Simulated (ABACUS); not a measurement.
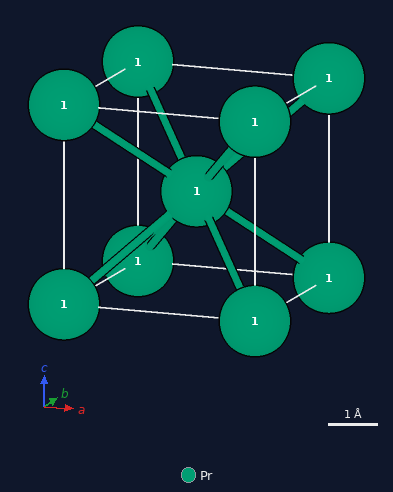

Figure 1. The input geometry (ball-and-stick view of the cell 2 times as large as that of the calculation, set on its symmetry axes, seen slightly off an axis; atoms are numbered from 1 in the order of the input). Near neighbours in the crystal (not all of them lie inside the picture): Pr has 8 Pr at 3.63 Å.

**Electronic-structure run of Pr**

System: Pr (Im-3m, 1 atom in the cell).
Method: Kohn-Sham DFT of a periodic cell, PBE, PseudoDojo NC SR 0.4.1 PBE standard, lanthanides 3+ (f in core), no spin polarisation (ABACUS 3.10.1).

The structure derives from a Materials Project entry. It belongs to a series of runs on one base structure; here: bands on the converged density.

The program's output
```
ABACUS v3.10.1

               Atomic-orbital Based Ab-initio Computation at UStc

 ------------------------------------------------------------------------------------

 READING GENERAL INFORMATION
                           global_out_dir = OUT.Pr/
                           global_in_card = INPUT
                               pseudo_dir = ./
                              orbital_dir = ./
                                    DSIZE = 4
                                    GSIZE = 1

 READING UNITCELL INFORMATION
                                    ntype = 1
                  lattice constant (Bohr) = 6.86491
              lattice constant (Angstrom) = 3.63275

 READING ATOM TYPE 1
                               atom label = Pr
                      L=0, number of zeta = 2
                      L=1, number of zeta = 1
                      L=2, number of zeta = 1
             number of atom for this type = 1

                        TOTAL ATOM NUMBER = 1
CARTESIAN COORDINATES ( UNIT =       6.864912280400 Bohr ).
    atom                   x                   y                   z     mag                  vx                  vy                  vz
tauc_Pr1            0.0000000000        0.0000000000        0.0000000000  0.0000        0.0000000000        0.0000000000        0.0000000000

                          Volume (Bohr^3) = 249.048
                             Volume (A^3) = 36.9051

 Lattice vectors: (Cartesian coordinate: in unit of a_0)
             -0.57735            +0.57735            +0.57735
             +0.57735            -0.57735            +0.57735
             +0.57735            +0.57735            -0.57735
 Reciprocal vectors: (Cartesian coordinate: in unit of 2 pi/a_0)
                   +0           +0.866025           +0.866025
            +0.866025                  +0           +0.866025
            +0.866025           +0.866025                  +0
 The esolver type has been set to : ksdft_lcao

                PAO radial cut off (Bohr) = 10

 Read in pseudopotential file is Pr.upf
                     pseudopotential type = NC
          exchange-correlation functional = PBE
                 nonlocal core correction = 1
                        valence electrons = 11
                                     lmax = 3
                           number of zeta = 4
                     number of projectors = 7
                           L of projector = 0
                           L of projector = 0
                           L of projector = 1
                           L of projector = 1
                           L of projector = 2
                           L of projector = 2
                           L of projector = 3
     initial pseudo atomic orbital number = 10

 SETUP THE ELECTRONS NUMBER
            electron number of element Pr = 11
      total electron number of element Pr = 11
            AUTOSET number of electrons:  = 11
                           occupied bands = 6
                                   NLOCAL = 10
                                   NBANDS = 10
                                   NBANDS = 10
                                   NLOCAL = 10

%%%%%%%%%%%%%%%%%%%%%%%%%%%%%%%%%%%%%%%%%%%%%%%%%%%%%%%%%%%%%%%%%%%%%%%%%%%%%%%%%%%%%%%%%%%%%%%%%%%%%%%%%%
 Warning: the number of valence electrons in pseudopotential > 5 for Pr: [Xe] 4f3 6s2
 Pseudopotentials with additional electrons can yield (more) accurate outcomes, but may be less efficient.
 If you're confident that your chosen pseudopotential is appropriate, you can safely ignore this warning.
%%%%%%%%%%%%%%%%%%%%%%%%%%%%%%%%%%%%%%%%%%%%%%%%%%%%%%%%%%%%%%%%%%%%%%%%%%%%%%%%%%%%%%%%%%%%%%%%%%%%%%%%%%

 SETUP THE PLANE WAVE BASIS
 energy cutoff for charge/potential (unit:Ry) = 400
            fft grid for charge/potential = [ 45, 45, 45 ]
                        fft grid division = [ 3, 3, 3 ]
        big fft grid for charge/potential = [ 15, 15, 15 ]
                                     nbxx = 900
                                     nrxx = 24300

 SETUP PLANE WAVES FOR CHARGE/POTENTIAL
                    number of plane waves = 33573
                         number of sticks = 1403

 PARALLEL PW FOR CHARGE/POTENTIAL
     PROC   COLUMNS(POT)             PW
        1            350           8391
        2            351           8394
        3            351           8394
        4            351           8394
 --------------- sum -------------------
        4           1403          33573
                            number of |g| = 288
                                  max |g| = 475.5
                                  min |g| = 0

----------- Double Check Mixing Parameters Begin ------------
mixing_type: broyden
mixing_beta: 0.7
mixing_gg0: 1
mixing_gg0_min: 0.1
mixing_ndim: 8
----------- Double Check Mixing Parameters End ------------

 SETUP K-POINTS
                                    nspin = 1
                                   nkstot = 62
K-POINTS DIRECT COORDINATES
 KPOINTS    DIRECT_X    DIRECT_Y    DIRECT_Z  WEIGHT
       1  0.00000000  0.00000000  0.00000000  1.0000
       2  0.05000000 -0.05000000  0.05000000  1.0000
       3  0.10000000 -0.10000000  0.10000000  1.0000
       4  0.15000000 -0.15000000  0.15000000  1.0000
       5  0.20000000 -0.20000000  0.20000000  1.0000
       6  0.25000000 -0.25000000  0.25000000  1.0000
       7  0.30000000 -0.30000000  0.30000000  1.0000
       8  0.35000000 -0.35000000  0.35000000  1.0000
       9  0.40000000 -0.40000000  0.40000000  1.0000
      10  0.45000000 -0.45000000  0.45000000  1.0000
      11  0.50000000 -0.50000000  0.50000000  1.0000
      12  0.45000000 -0.45000000  0.50000000  1.0000
      13  0.40000000 -0.40000000  0.50000000  1.0000
      14  0.35000000 -0.35000000  0.50000000  1.0000
      15  0.30000000 -0.30000000  0.50000000  1.0000
      16  0.25000000 -0.25000000  0.50000000  1.0000
      17  0.20000000 -0.20000000  0.50000000  1.0000
      18  0.15000000 -0.15000000  0.50000000  1.0000
      19  0.10000000 -0.10000000  0.50000000  1.0000
      20  0.05000000 -0.05000000  0.50000000  1.0000
      21  0.00000000  0.00000000  0.50000000  1.0000
      22  0.00000000  0.00000000  0.45000000  1.0000
      23  0.00000000  0.00000000  0.40000000  1.0000
      24  0.00000000  0.00000000  0.35000000  1.0000
      25  0.00000000  0.00000000  0.30000000  1.0000
      26  0.00000000  0.00000000  0.25000000  1.0000
      27  0.00000000  0.00000000  0.20000000  1.0000
      28  0.00000000  0.00000000  0.15000000  1.0000
      29  0.00000000  0.00000000  0.10000000  1.0000
      30  0.00000000  0.00000000  0.05000000  1.0000
[... 32 further k points ...]

           k-point number in this process = 62
       minimum distributed K point number = 62

[... K-POINTS CARTESIAN COORDINATES: 62 rows ...]

[... K-POINTS DIRECT COORDINATES: 62 rows ...]

 SETUP PLANE WAVES FOR WAVE FUNCTIONS
     energy cutoff for wavefunc (unit:Ry) = 100
              fft grid for wave functions = [ 45, 45, 45 ]
                    number of plane waves = 5281
                         number of sticks = 411

 PARALLEL PW FOR WAVE FUNCTIONS
     PROC   COLUMNS(POT)             PW
        1            103           1321
        2            103           1321
        3            102           1319
        4            103           1320
 --------------- sum -------------------
        4            411           5281

 SET NONLOCAL PSEUDOPOTENTIAL PROJECTORS
 max number of nonlocal projetors among all species is 7

 -------------------------------------------
 NONSELF-CONSISTENT
 -------------------------------------------

 SETUP SEARCHING RADIUS FOR PROGRAM TO SEARCH ADJACENT ATOMS
                  longest orb rcut (Bohr) = 8
   longest nonlocal projector rcut (Bohr) = 2.54
                     search radius (Bohr) = 21.1
              searching radius is (Bohr)) = 21.1
         searching radius unit is (Bohr)) = 6.86
                         PeriodicBoundary = 1
                        Radius(unit:lat0) = 3.07
                                   glayer = [ 5, 5, 5 ]
                             glayer_minus = [ 4, 4, 4 ]

Find the coordinate range of the input atom(unit:lat0).
                                  min_tau = [ -6.93, -6.93, -6.93 ]
                                  max_tau = [ 6.93, 6.93, 6.93 ]
                                BoxNumber = [ 9, 9, 9 ]

 SETUP EXTENDED REAL SPACE GRID FOR GRID INTEGRATION
                          real space grid = [ 45, 45, 45 ]
                 big cell numbers in grid = [ 15, 15, 15 ]
             meshcell numbers in big cell = [ 3, 3, 3 ]
                        extended fft grid = [ 22, 22, 22 ]
                dimension of extened grid = [ 60, 60, 60 ]
                            UnitCellTotal = 125
              Atom number in sub-FFT-grid = 1
    Local orbitals number in sub-FFT-grid = 10
                                ParaV.nnr = 1625
                                 init_chg = file
 try to read charge from file
 Read in the charge density: OUT.Pr//Pr-CHARGE-DENSITY.restart

 LCAO ALGORITHM --------------- ION=   1  ELEC=   1--------------------------------
[... levels at 62 k points of this process ...]

 Density error is 0.00000000000
----------------------------------------------------------
     Energy           Rydberg                 eV
----------------------------------------------------------
 E_KohnSham     -73.7121741387       -1002.9055802551
 E_KS(sigma->0) -73.7116448459       -1002.8983788567
 E_Harris       -73.7121741387       -1002.9055802551
 E_band         -4.8831660470        -66.4388825196
 E_one_elec     -9.9158443139        -134.9119831497
 E_Hartree      8.9561886571         121.8551980993
 E_xc           -17.2005821657       -234.0259263702
 E_Ewald        -55.5508777306       -755.8084660378
 E_entropy(-TS) -0.0010585857        -0.0144027969
 E_descf        0.0000000000         0.0000000000
 E_exx          0.0000000000         0.0000000000
 E_Fermi        0.7958690776         10.8283543176
----------------------------------------------------------

 charge density convergence is achieved
 final etot is -1002.9055803 eV
 EFERMI = 10.828354318 eV

 STATE ENERGY(eV) AND OCCUPATIONS    NSPIN == 1
 1/62 kpoint (Cartesian) = 0.0000 0.0000 0.0000 (1052 pws)
       1       -25.3928      0.0322581
       2       -6.90015      0.0322581
       3       -6.90015      0.0322581
       4       -6.90015      0.0322581
       5        6.78460      0.0322581
       6        12.0968    3.09613e-13
       7        12.0968    3.09613e-13
       8        12.0968    3.09613e-13
       9        14.3131    1.74130e-32
      10        14.3131    1.74130e-32

 2/62 kpoint (Cartesian) = 0.0000 0.086603 0.0000 (1047 pws)
       1       -25.3862      0.0322581
       2       -6.94128      0.0322581
       3       -6.91732      0.0322581
       4       -6.91732      0.0322581
       5        6.93284      0.0322581
       6        12.0778    4.53236e-13
       7        12.0778    4.53236e-13
       8        12.1717    6.92789e-14
       9        14.0722    2.15174e-30
      10        14.4164    2.20515e-33

 3/62 kpoint (Cartesian) = 0.0000 0.17321 0.0000 (1050 pws)
       1       -25.3673      0.0322581
       2       -7.05231      0.0322581
       3       -6.96728      0.0322581
       4       -6.96728      0.0322581
       5        7.35622      0.0322581
       6        12.0486    8.11770e-13
       7        12.0486    8.11770e-13
       8        12.3950    7.95789e-16
       9        13.4305    8.06845e-25
      10        14.6992    7.71125e-36

 4/62 kpoint (Cartesian) = 0.0000 0.25981 0.0000 (1054 pws)
       1       -25.3385      0.0322581
       2       -7.20237      0.0322581
       3       -7.04545      0.0322581
       4       -7.04545      0.0322581
       5        7.99537      0.0322581
       6        12.0770    4.60011e-13
       7        12.0770    4.60011e-13
       8        12.5685    2.47921e-17
       9        12.7624    5.12746e-19
      10        15.0582    5.86748e-39

 5/62 kpoint (Cartesian) = 0.0000 0.34641 0.0000 (1059 pws)
       1       -25.3035      0.0322581
       2       -7.35564      0.0322581
       3       -7.14435      0.0322581
       4       -7.14435      0.0322581
       5        8.75665      0.0322581
       6        11.6590    1.96593e-09
       7        12.2389    1.80535e-14
       8        12.2389    1.80535e-14
       9        13.2639    2.25917e-23
      10        15.2883    5.88603e-41

 6/62 kpoint (Cartesian) = 0.0000 0.43301 0.0000 (1057 pws)
       1       -25.2662      0.0322581
       2       -7.48321      0.0322581
       3       -7.25410      0.0322581
       4       -7.25410      0.0322581
       5        9.48913      0.0322581
       6        10.8154      0.0182036
       7        12.5992    1.34160e-17
       8        12.5992    1.34160e-17
       9        13.8796    1.01280e-28
      10        15.2213    2.25024e-40

[... levels at 56 further k points ...]

 --------------------------------------------
 !FINAL_ETOT_IS -1002.905580255144 eV
 --------------------------------------------

 Output bands in file: OUT.Pr/BANDS_1.dat
```

The run was set up as follows.

Input
```
INPUT_PARAMETERS
suffix              Pr
calculation         nscf
basis_type          lcao
pseudo_dir          ./
orbital_dir         ./
symmetry            -1
dft_functional      pbe
ecutwfc             100.0
pseudo_rcut         10
nspin               1
nbands              10
ks_solver           genelpa
smearing_method     fd
smearing_sigma      0.00367493
scf_thr             1e-07
scf_nmax            100
mixing_type         broyden
mixing_beta         0.7
init_chg            file
out_band            1
```

File STRU
```
ATOMIC_SPECIES
Pr 140.9077 Pr.upf

NUMERICAL_ORBITAL
Pr_confined-atom_8au_2s1p1d.orb

LATTICE_CONSTANT
6.8649122804

LATTICE_VECTORS
-0.5773502692 0.5773502692 0.5773502692
0.5773502692 -0.5773502692 0.5773502692
0.5773502692 0.5773502692 -0.5773502692

ATOMIC_POSITIONS
Cartesian

Pr
0.0
1
0.0000000000 0.0000000000 0.0000000000 1 1 1
```

File KPT
```
K_POINTS
8
Line
0.00000000 0.00000000 0.00000000 10 // G
0.50000000 -0.50000000 0.50000000 10 // H
0.00000000 0.00000000 0.50000000 10 // N
0.00000000 0.00000000 0.00000000 10 // G
0.25000000 0.25000000 0.25000000 10 // P
0.50000000 -0.50000000 0.50000000 1 // H
0.25000000 0.25000000 0.25000000 10 // P
0.00000000 0.00000000 0.50000000 1 // N
```

Command:
```bash
OMP_NUM_THREADS=1 mpirun -np 4 abacus > log
```

Key numbers

| quantity | value |
| --- | --- |
| outcome | converged |
| space group (tolerance 0.01 Å) | Im-3m (229) |
| electrons treated | 11 |
| Fermi energy of the self-consistent step | 10.845 eV |
| hardware | 4 threads of Intel Xeon (Sapphire Rapids), 16 GiB of memory available, shared host |
| peak memory | 0.36 GiB |

Settings noted for this run: bands on the converged density. The settings depart from the standard set-up of this series, which can bear on the numbers. Points of doubt noted for this run: f electrons in core; home made orbitals.

Time and hardware: the PBE band structure behind this needed 0.42 s (wall time) on 4 MPI ranks of Intel Xeon Platinum 8488C (Sapphire Rapids). The machine was shared with other jobs.
